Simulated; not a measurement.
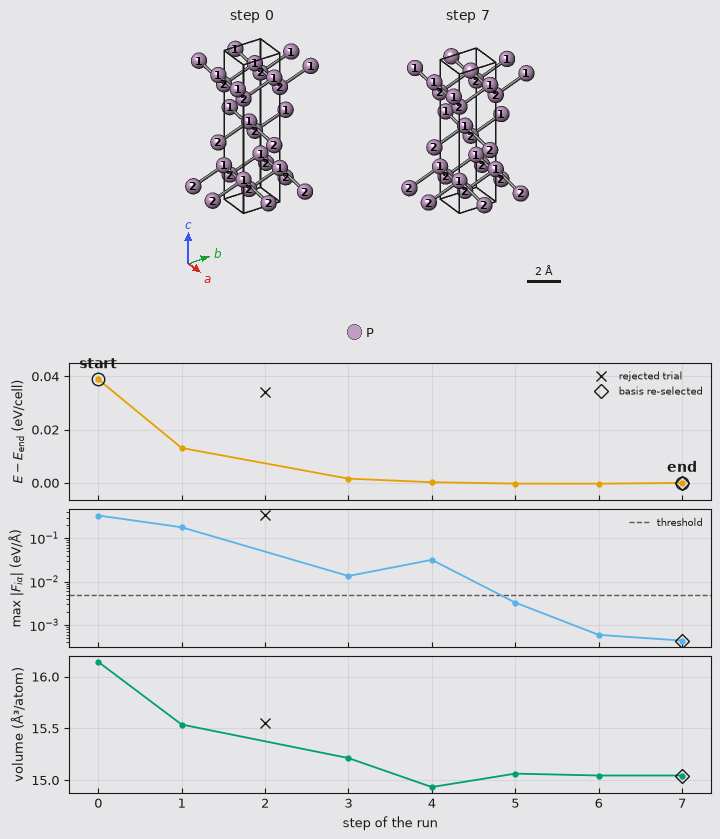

First and last geometry of a relaxation of crystalline P (set up in R-3m), with the history of the run. The picture is a ball-and-stick view of the conventional cell (3 times the calculation's cell), seen slightly off an axis. Lengths and directions refer to the drawn axes.

Level of theory: DFT PBEsol, scalar-relativistic, plane waves, PAW. (plane-wave cutoff 420 eV; k-point mesh 15 × 15 × 15; occupations gaussian; smearing width 0.1 eV; no spin polarisation; cell and atoms relaxed; force threshold 0.005 eV/Å; at most 80 steps)

> Did the run converge, and what did it change?

It converged. Over 5 accepted moves (7 points after the start) the energy falls by 38.9 meV per cell of the calculation. The largest force component goes from 0.33 to 0.00044 eV/Å. Pressure: −1.74 GPa at the start and −0.02 GPa at the end. The line search rejected the trial step at point 2 of the run, counted from 0. The SCF was repeated once at an unchanged geometry on a basis and grid sized afresh for the cell, which shifted the energy by 0.3 meV per cell of the calculation at most. The largest moves relative to the cell, 0.057 Å, are those of P1 and P2. P2 goes along −c. The volume changes by −6.8 %, with a = b 3.451 → 3.441 Å (−0.3 %), c 9.389 → 8.804 Å (−6.2 %). Near-neighbour distances that change, for instance: P1–P2 2.293 → 2.310 Å. The space group stays R-3m (No. 166).

| step | E − E(0), meV/atom | largest force component, eV/Å | pressure, GPa | volume, Å³/atom | note |
| --- | --- | --- | --- | --- | --- |
| 0 | 0.00 | 0.3344 | -1.74 | 16.144 |  |
| 1 | -12.88 | 0.1795 | -0.27 | 15.538 |  |
| 2 | -2.30 | 0.3364 | -5.05 | 15.557 | rejected |
| 3 | -18.64 | 0.0135 | -0.33 | 15.214 |  |
| 4 | -19.30 | 0.0319 | 0.60 | 14.934 |  |
| 5 | -19.57 | 0.0033 | -0.09 | 15.064 |  |
| 6 | -19.58 | 0.0006 | 0.00 | 15.045 |  |
| 7 | -19.45 | 0.0004 | -0.02 | 15.045 | same geometry, new basis |

Timing: the PBEsol cell relaxation behind this (2 atoms in its input) took 67 s (wall time) on one thread (processor not recorded). The program was a development build.
